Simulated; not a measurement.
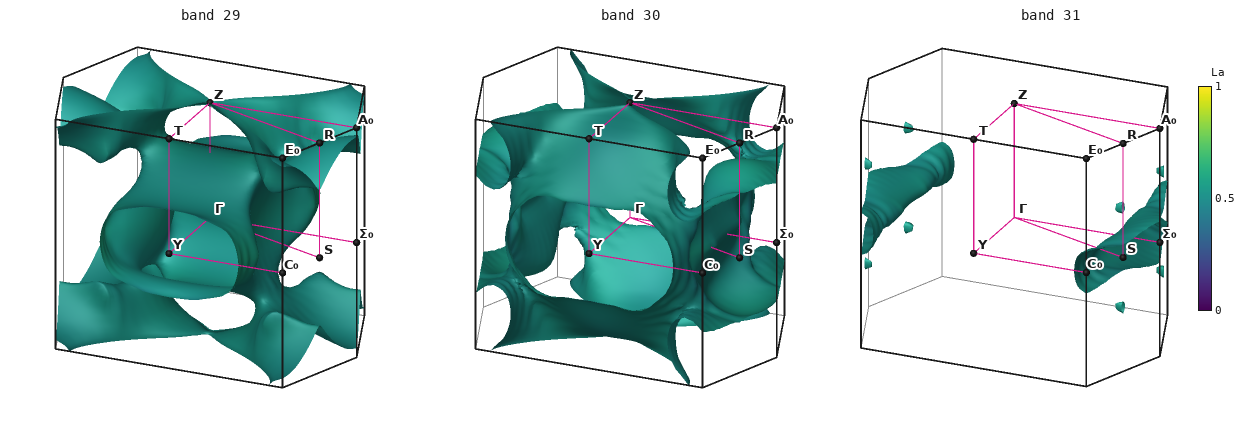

Fermi surface of LaPt in space group Cmcm, coloured by the weight of the states on La (Voronoi cells).

The calculation used DFT PBE, scalar-relativistic, plane waves, PAW; levels and slopes on a dense k mesh at the converged density. No spin polarisation. k mesh for the levels: 20×20×16. Unrelaxed database geometry. The cell comes from a database of computed structures, not from a measurement.

How much La character do the sheets have, and what else?

Band 29, band 30 and band 31: La (53 %) and Pt (47 %).

Spin-orbit coupling is left out; with La and Pt it can split, shift or remove sheets.

Cost: the run behind this (4 atoms in its input) took 6.9 min (wall time) on one thread of Arm Neoverse N1, with a peak memory of 1.6 GiB. The host was shared, so the time is rough. The program was a development build.
